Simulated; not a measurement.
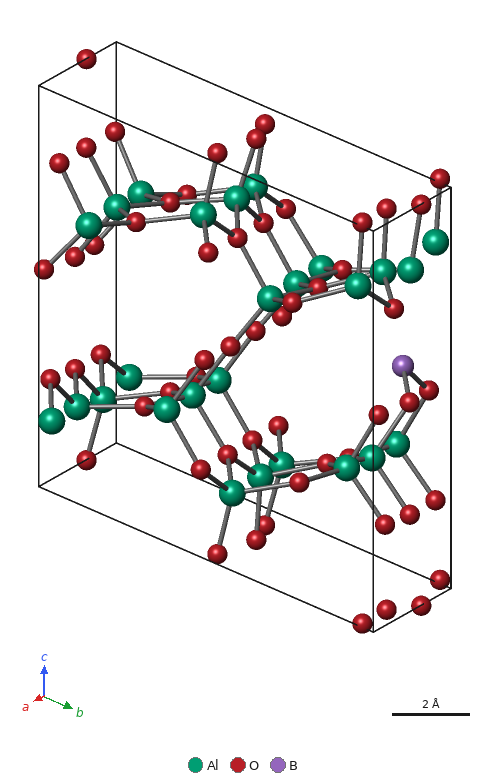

Figure 1. The input geometry (ball-and-stick view of the cell of the calculation, seen slightly off an axis). An atom can appear more than once, as a periodic image. Near neighbours in the periodic cell (some may lie outside the picture): Al has 4 O at 1.67 to 1.88 Å; O has 3 Al at 1.76 to 1.88 Å; O has 2 Al at 1.67 to 1.76 Å; O has 2 Al at 1.77 to 1.83 Å and 1 B at 1.55 Å; B has 2 O at 1.55 Å.

**Al$_{24}$BO$_{36}$: single-point calculation (part 1 of 2)**

System: Al$_{24}$BO$_{36}$ (defect cell, 61 atoms in the cell).
Method: DFT PBE, scalar-relativistic, plane waves, PAW, spin-polarised.

The structure derives from a Materials Project entry.

**Input**
```yaml
crystal:
  lattice:
    - [0.0, 0.0, 9.359586]
    - [-9.227554, 0.0, -3.119862]
    - [4.613777, -9.563279, 0.0]
  atoms:
    - { symbol: Al, position: [0.0391978199, 0.6225747672, 0.6653257805] }
    - { symbol: Al, position: [0.5297270186, 0.1246277223, 0.6905423225] }
    - { symbol: Al, position: [0.8731140427, 0.1205046037, 0.6808389872] }
    - { symbol: Al, position: [0.3725094152, 0.6250119148, 0.6645748372] }
    - { symbol: Al, position: [0.7074306813, 0.6240183988, 0.6633190568] }
    - { symbol: Al, position: [0.2172897501, 0.1236150397, 0.6890565678] }
    - { symbol: Al, position: [0.9555405735, 0.3727267842, 0.3226338463] }
    - { symbol: Al, position: [0.4504847076, 0.8685744442, 0.3267694915] }
    - { symbol: Al, position: [0.7894326564, 0.8713985836, 0.3400031779] }
    - { symbol: Al, position: [0.2895430578, 0.3714345224, 0.3224041202] }
    - { symbol: Al, position: [0.6215634959, 0.3712767615, 0.3212616781] }
    - { symbol: Al, position: [0.1236132872, 0.8662840705, 0.3245702007] }
    - { symbol: Al, position: [0.9774552849, 0.9488501925, 0.842523458] }
    - { symbol: Al, position: [0.4902293113, 0.4737557055, 0.8342619909] }
    - { symbol: Al, position: [0.8140615984, 0.4487970908, 0.8203345523] }
    - { symbol: Al, position: [0.3155837393, 0.9525251872, 0.811168966] }
    - { symbol: Al, position: [0.6527591909, 0.9486167233, 0.8422136828] }
    - { symbol: Al, position: [0.1490420727, 0.4474585443, 0.8170646669] }
    - { symbol: Al, position: [0.68027897, 0.0406857106, 0.1788392766] }
    - { symbol: Al, position: [0.1773173171, 0.5356028151, 0.1586378992] }
    - { symbol: Al, position: [0.5145895195, 0.5503051346, 0.1710636625] }
    - { symbol: Al, position: [0.0101878059, 0.041554654, 0.1796269302] }
    - { symbol: Al, position: [0.34532163, 0.0407979195, 0.1607945282] }
    - { symbol: Al, position: [0.8457603517, 0.5427277889, 0.1638378962] }
    - { symbol: O, position: [0.9999537622, 0.5066694809, 0.7673826708] }
    - { symbol: O, position: [0.5258351253, 1.0322095527, 0.8050696059] }
    - { symbol: O, position: [0.8403765324, 1.024611349, 0.7978486762] }
    - { symbol: O, position: [0.3374557104, 0.5183525221, 0.7730512557] }
    - { symbol: O, position: [0.6736092608, 0.5185905678, 0.7726245072] }
    - { symbol: O, position: [0.1597228966, 1.0332935959, 0.8051784207] }
    - { symbol: O, position: [-0.021696595, -0.0379272965, 0.0054024456] }
    - { symbol: O, position: [0.5106812852, 0.5367216141, 0.008810732] }
    - { symbol: O, position: [0.8291876614, 0.4941954995, -0.0075757616] }
    - { symbol: O, position: [0.327308003, -0.0130917895, -0.0121475481] }
    - { symbol: O, position: [0.6599033737, -0.0393956177, 0.0046207824] }
    - { symbol: O, position: [0.1585899706, 0.4809288676, -0.013662891] }
    - { symbol: O, position: [0.750772118, 0.2581365964, 0.2665282923] }
    - { symbol: O, position: [0.2497725353, 0.7537534017, 0.2620359376], spin: 0.01 }
    - { symbol: O, position: [0.5841230113, 0.7652257336, 0.2892026147] }
    - { symbol: O, position: [0.0844445208, 0.2588998108, 0.2681052382] }
    - { symbol: O, position: [0.4179018844, 0.2578933359, 0.265253588] }
    - { symbol: O, position: [0.9204300138, 0.7602851683, 0.2774559441] }
    - { symbol: O, position: [0.9113952564, 0.7378286187, 0.716751366] }
    - { symbol: O, position: [0.4184087563, 0.2585143113, 0.7388247819], spin: 0.01 }
    - { symbol: O, position: [0.7385253496, 0.2305396249, 0.7146549245] }
    - { symbol: O, position: [0.2410621215, 0.7319115268, 0.7229131844], spin: 0.01 }
    - { symbol: O, position: [0.5784692111, 0.7373339684, 0.7164326713] }
    - { symbol: O, position: [0.0801883457, 0.2298358791, 0.7108260749] }
    - { symbol: O, position: [-0.0076460119, 0.4824204904, 0.2164747732] }
    - { symbol: O, position: [0.4927982881, -0.0088625942, 0.2344591982] }
    - { symbol: O, position: [0.8298016577, -0.0046703249, 0.2477614013] }
    - { symbol: O, position: [0.3260854397, 0.4821478952, 0.2167442663] }
    - { symbol: O, position: [0.6598129431, 0.4856378514, 0.2184338584] }
    - { symbol: O, position: [0.1648674043, -0.0082958046, 0.2348503633] }
    - { symbol: O, position: [-0.0063617189, 0.4938079567, 0.4941900928] }
    - { symbol: O, position: [0.4601192933, -0.0170317109, 0.5079119329], spin: 0.03 }
    - { symbol: O, position: [0.8283089495, -0.0238420245, 0.5142556942] }
    - { symbol: O, position: [0.3313396083, 0.4927162852, 0.4942660783] }
    - { symbol: O, position: [0.6634808699, 0.49501055, 0.4925622873] }
    - { symbol: O, position: [0.189866836, -0.0221868478, 0.5064311462], spin: 0.03 }
    - { symbol: B, position: [0.308338798, 0.9279820733, 0.5620860076], spin: 0.18 }
magnetization:
  spin_polarized: true
basis:
  ecutwfc: 420
  fft_grid_basis: typed
kpoints:
  mp_grid: { grid: [2, 2, 1] }
hamiltonian:
  xc: pbe
  pseudopotentials: { kind: paw }
scf:
  occupations: { method: gaussian, width: 0.05 }
  n_extra_bands: 22
output:
  forces: true
  stress: false
  eigenvalues: true
  bader: false
  write_density: false
  volumetric_format: npy
  populations: true
  band_densities:
    - { e_range: [-0.82, -0.21] }
    - { e_range: [0.2, 0.81] }
    - { e_range: [-0.3, -0.19] }
    - { e_range: [-1.99, -1.83] }
    - { e_range: [-2.31, -2.15] }
  dos:
    e_range: [-30, 8]
    de: 0.02
    method: { smearing: { sigma: 0.03, scheme: gaussian } }
    projected: { site_lists: { Al: [Al], B: [B], O: [O] } }
checkpoint:
  read: start.run
  write: ck
  compress: false
  write_wavefunctions: false
  write_every: 100000
```

Machine: 4 threads of Arm Neoverse N1, 98 GiB of memory available, shared host.

Run as:
```bash
dft run input.yaml --threads 4 --pin off --max-ram 10240MiB --backend cpu --events-out ev --progress --plain --runs-dir out
```

**Output**
```
Warning: the band count 168 (scf.n_extra_bands) hosts the net moment |M| = 0.2700 μB (N_el = 291) but caps the reachable moment at 2·n_bands − N_el = 45.0000 μB, below the 207 bands that the automatic rule leaves for it — a moment growing past the seed, or the majority channel's smearing tail, pins there with fewer empty majority states than that count leaves; raise or omit scf.n_extra_bands unless the cap is intended
Warning: checkpoint.read: spin seed differs: saved bab10e788764…, current 8ec62025e7b2…; the loaded state replaces the seed-built initial guess (but the starting_ns of a DFT+U solve that opens without the state's occupation matrices), so the run may converge into the producing seed's basin, or, where the symmetry group that follows from this deck's starting moments and starting_ns does not hold the saved magnetisation, lose that magnetisation at its first build. Where atoms have moved since the state was saved, this difference can also decide whether moments are moved with them. A self-consistent run of this deck without the state starts from its starting moments and, under a DFT+U term, its starting_ns
scf.n_extra_bands = 22 over 146 filled bands (N_el = 291.0): the run solves 168 bands
Engine: dft, aarch64-unknown-linux-gnu
Pseudopotentials: kind: paw
Pseudopotential: Al, paw, valence charge 3, recommended cutoff 420 eV (normal), Al.paw
Pseudopotential: O, paw, valence charge 6, recommended cutoff 420 eV (normal), O.paw
Pseudopotential: B, paw, valence charge 3, recommended cutoff 420 eV (normal), B.paw
Functional definition: PBE
  parameter kappa = 0.804
  parameter beta = 0.06672455060314922
  exchange = pbe_x(kappa = kappa, mu = beta*pi^2/3)
  correlation = pbe_c(beta = beta)
Crystal: 61 atoms, lattice volume = 825.943 Å³
Basis set: ecut = 420 eV, 16159 PW (Γ), exchange–correlation on 128×144×144 points (8 copies of the dense FFT grid, shifted against one another)
Bands: 168, of which v1, the nominal top of the filled ones, is band 146 counted from 1 (145 counted from 0)
Symmetry: 1 space group operations
Space group: P1 (ITA 1), of the structure as read, at distance tolerance 9.4e-5 Å
Magnetic group: BNS 1.1 (UNI 1), of the structure as read, at distance tolerance 9.4e-5 Å
k-points: 4
Non-local potential: Al, projectors of the file, l = 0: 2, l = 1: 2, l = 2: 1
Non-local potential: O, projectors of the file, l = 0: 2, l = 1: 2, l = 2: 1
Non-local potential: B, projectors of the file, l = 0: 2, l = 1: 2, l = 2: 1
PAW form: soft (Blöchl's): semilocal exchange-correlation on the pseudo side does not see the compensation charge
PAW one-centre angular grid: Al, 110 points (default); XC on 64 Gauss nodes
PAW one-centre angular grid: O, 110 points (default); XC on 64 Gauss nodes
PAW one-centre angular grid: B, 110 points (default); XC on 64 Gauss nodes
Initial density: read from a saved state, or passed on in memory by an earlier SCF of this step, an earlier step, the calling program or the single point that the run made first
Stability of the state it starts from, as read at its close in the collinear treatment: not read negative (Ritz values of 1 − χ₀K, real part plus size of imaginary part, from 0.81 to 0.83, by its mixing steps under no symmetry); its run was given moments
Starting moments: Σ|m| = 0.27 μB on 6 of 61 sites; this step starts from the density that it was given
Initial wavefunctions: pseudopotential atomic-orbital guess
Functional: x = pbe(κ = 0.804, μ = 0.2195149727645171), c = pbe(β = 0.06672455060314922)
iter 1 solved again at ethr=2.28e-7 eV; its pass at ethr=3.10e-3 eV (dr2=6.62e-4 eV) is discarded
SCF iter   1: F=—  HF=-33564.202006 eV  |F-HF|=—  |Δ(HF+E_count)|=         —  Δρ=1.05e-6 (↑1.04e-6 ↓1.05e-6)  dr2=2.74e-8  dr2_m=2.11e-10  M=1.000 μB ∫|m|=1.059 μB  β_m=0.30  ethr=2.28e-7  ⟨swp⟩=4.0  Hψ=10017  notcnv=0
eigensolver tolerance schedule: the retry pair's looser diagonalisation over-reported the residual by 24200.12 of it (diagonalisation noise at an unbounded share of the residual, at the tolerance the schedule requests for it); recorded, not acted on — ethr = c·dr2/N_el stays at c = 1.0e-1
preconditioner: auto → Resta (q_TF=auto, 2.293 Å⁻¹)  ε∞=3.8  [insulator: Δε(μ)=0.428 eV  Ē_g=13.288 eV  σ=0.050 eV  W_gap=1.00  n_scr=168 (ndim 8)  ℏωp=22.0 eV  f_vac=0.130  D(μ)=0.00/eV (n_scr^D=0)  ε∞_Penn≈3.8]
spin=Collinear: Resta preconditioning applied to the charge; magnetization (m = ρ↑ − ρ↓) channel mixes plain (no charge-response kernel on spin).
SCF iter   2: F=—  HF=-33564.201983 eV  |F-HF|=—  |Δ(HF+E_count)|=   2.32e-5  Δρ=3.03e-7 (↑3.03e-7 ↓2.90e-7)  dr2=2.53e-9  dr2_m=9.43e-11  M=1.000 μB ∫|m|=1.059 μB  β_m=0.31  ethr=9.41e-12  ⟨swp⟩=11.0  Hψ=6297  notcnv=0
SCF iter   3: F=-33564.201983 eV  HF=-33564.201983 eV  |F-HF|=7.86e-10  |Δ(HF+E_count)|=  1.31e-10  Δρ=1.55e-7 (↑1.55e-7 ↓1.43e-7)  dr2=7.76e-10  dr2_m=5.61e-11  M=1.000 μB ∫|m|=1.059 μB  ethr=1.00e-12  ⟨swp⟩=1.0  Hψ=2888  notcnv=0
SCF 1 converged in 3 iterations: F = -33564.201983 eV  dr2 = 7.76e-10
  greatest PAW one-centre occupation: 0.862 electrons in one spin orbital (limit 2), on the O atom at site 25 (counted from 0), in its partial waves of l = 0
SCF converged after 3 iterations
Magnetization: 1.0000 μB (146.0000 up, 145.0000 down)
Absolute magnetization: 1.0620 μB (∫|ρ↑−ρ↓|, with the PAW one-centre terms)
Spin contamination: 0.0050 ħ² per cell (⟨S²⟩ above its minimum at these occupations)
Per-site moments (μB) at R_I (Å): [(0.00011273808130018726, 0.6949158915837026), (0.004116607497337448, 0.7345220130853741), (0.00012943550202624887, 0.6971467362937781), (0.00013560626682000132, 0.6954842826758028), (6.289789762631408e-5, 0.6937891153034652), (0.0043943500208066845, 0.7348990233079998), (8.65938625088504e-5, 0.6900311319755363), (0.0002355416707399788, 0.7286644828477328), (5.157134841885528e-5, 0.6908383439036491), (8.804030459709721e-5, 0.6912143319978541), (4.5995374711112497e-5, 0.6911336744536002), (0.0003245566752381273, 0.7303656517748104), (0.00010729753584831419, 0.6931529154748499), (0.0008208027342827347, 0.6947610104508205), (7.960355753955664e-5, 0.696275203814879), (-0.0009532364418729211, 0.7266224543580168), (8.77371336941156e-5, 0.6928348641007679), (9.849330745901432e-5, 0.6956040904168783), (4.5176402482616357e-5, 0.6882191380373502), (0.0001375718218846342, 0.6901827002861738), (4.631284411997857e-5, 0.6897712718457004), (5.101490682951077e-5, 0.6882180411328197), (3.446086124524729e-5, 0.6934113171749386), (5.645369323032336e-5, 0.6908496008927211), (0.0005285253851576353, 0.7486288035640138), (0.0012024048116034344, 0.7278976496739632), (-0.00014222513268975822, 0.7472996266037021), (0.0006259347198180099, 0.7471272012729315), (0.0003441382882270667, 0.7464793208576922), (0.0015446209489719562, 0.7278861514287478), (0.00012349022065976924, 0.6882180411328197), (0.00024078299526231474, 0.6897712718457004), (0.00021842915416267185, 0.6908496008927211), (0.0006263884732031118, 0.6934113171749386), (9.24384301569592e-5, 0.6882191380373502), (0.0005952745123483492, 0.6901827002861738), (0.00027445339156771323, 0.7459148466548807), (0.011696719937829513, 0.7455405726744774), (-2.9488283758033326e-5, 0.7394052114772391), (0.00029193138877440876, 0.74567348090319), (0.00030302763231502096, 0.7507418471287118), (-9.047456878139792e-6, 0.7436220709219623), (0.0004889172759038489, 0.7512497412260337), (0.014328957601569747, 0.7405018548855082), (0.00109797528930028, 0.755221781109829), (0.013374301085048107, 0.7439591285967219), (0.0005710105682086138, 0.7519729205977315), (0.0010982299580583259, 0.7536047694525743), (0.0009119915878130233, 0.7478314046569455), (0.00014210979144075407, 0.7382830489353618), (0.00012547210342566106, 0.7425587633769956), (0.000980397563656949, 0.7491648355583298), (9.065186069041637e-5, 0.7500889192393251), (0.00016441707639784235, 0.7384904435886017), (0.003116936730681193, 0.6900311319755363), (0.032379390521039164, 0.6393217045841996), (0.0001412924445598066, 0.6908383439036491), (0.003651834185484569, 0.6912143319978541), (0.0002838876292441249, 0.6911336744536002), (0.030825137580071205, 0.6384144607199235), (0.18127169443851837, 0.6384144607199235)]
Free energy (F): -33564.201983 eV
Harris-Foulkes:  -33564.201983 eV  (|F-HF|=7.86e-10)
Internal energy: -33564.201983 eV  (E = F + TS)
E sigma→0 (E₀):  -33564.201983 eV
Fermi energy:    6.331903 eV
--- Per-component energies (eV) ---
  E_band       = -1089.988397
  E_kinetic    = 7041.857435
  E_local      = -18086.114656  (includes V_loc(G=0)·N_el)
  E_nonlocal   = 1973.479888
  E_hartree    = 6771.592003
  E_xc         = -3669.687417
  E_vxc        = -4156.969995  (∫ρ·V_xc dr)
  E_paw        = -17012.761548  (= ΣΔE_a)
  E_vpaw       = -1405.514390  (= ΣTr[D̂ρ^β])
  E_aug_tail   = 0.090838  (compensation charges beyond the density's cutoff)
  E_ewald      = -10582.658526
  E_smearing   = -0.000000  (= −TS)
  E_closure    = -0.000000  (closes the sum)
  Σ components = -33564.201983   (vs F -33564.201983, Δ=0.00e0)
```

Run time: the run behind this (61 atoms in its input, 3 SCF iterations) needed 56 s of wall time on 4 threads of Arm Neoverse N1. The machine was shared with other jobs. The program was a development build.
